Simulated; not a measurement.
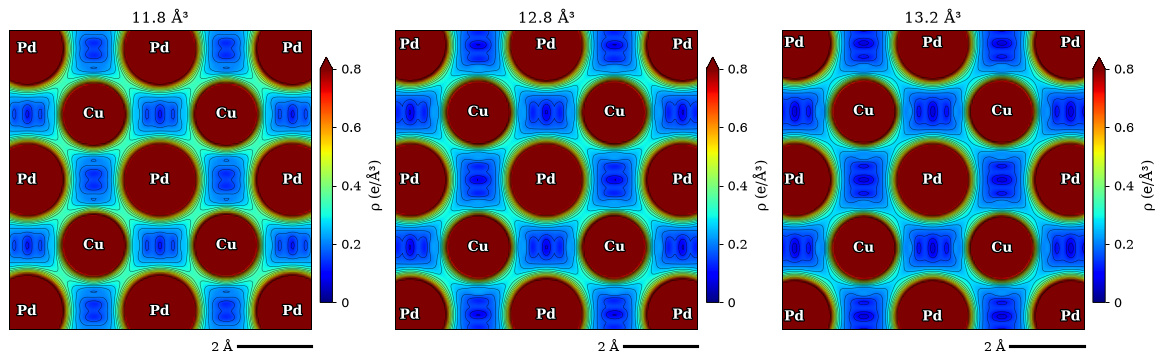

Cu3Pd. The valence pseudo-density of cells scaled evenly to different volumes (given per atom above each panel), on the (100) plane of each (indices in the axes of the cell below), at one length scale and on one colour scale.

Theory: Kohn-Sham DFT of a periodic cell, r2SCAN, built-in PAW.

The density is the valence pseudo-density of a PAW calculation; it isn't the true density close to the nuclei.

The largest cell:

```xyz
4
Lattice="3.7695 0.0000 0.0000 0.0000 3.7695 0.0000 0.0000 0.0000 3.7308" Properties=species:S:1:pos:R:3 pbc="T T T"
Pd    0.0000    0.0000    0.0000
Cu    1.8848    1.8848    0.0000
Cu    1.8848    0.0000    1.8654
Cu    0.0000    1.8848    1.8654
```

| volume (Å³/atom) | Cu–Pd contact in the plane (Å) | ρ at its midpoint (e/Å³) | pressure (GPa) | 
| --- | --- | --- | --- |
| 11.75 | 2.548 | 0.350 | 10.3 | 
| 12.75 | 2.618 | 0.305 | −4.4 | 
| 13.00 | 2.635 | ? | ? | 
| 13.25 | 2.652 | 0.286 | −9.5 | 

### What values belong in the row with question marks?

Over the known rows ln ρ falls by 1.95 per Å of Cu–Pd distance (a least-squares line), which gives 0.295 e/Å³ at 2.635 Å; the calculation gives 0.296 e/Å³. For the pressure, a straight line in volume between the neighbouring rows gives −7.0 GPa; the calculation gives −7.1.

Run times: 4 timed runs behind this (r2SCAN single point; inputs of 4 atoms) took 10 to 11 s of wall time each, on 2 threads of Arm Neoverse V1. Launch command: `dft run input.yaml --threads 2 --pin off --max-ram 5632MiB --backend cpu --events-out ev --progress --plain --runs-dir out`. The hosts were shared with other jobs. The program was a development build.
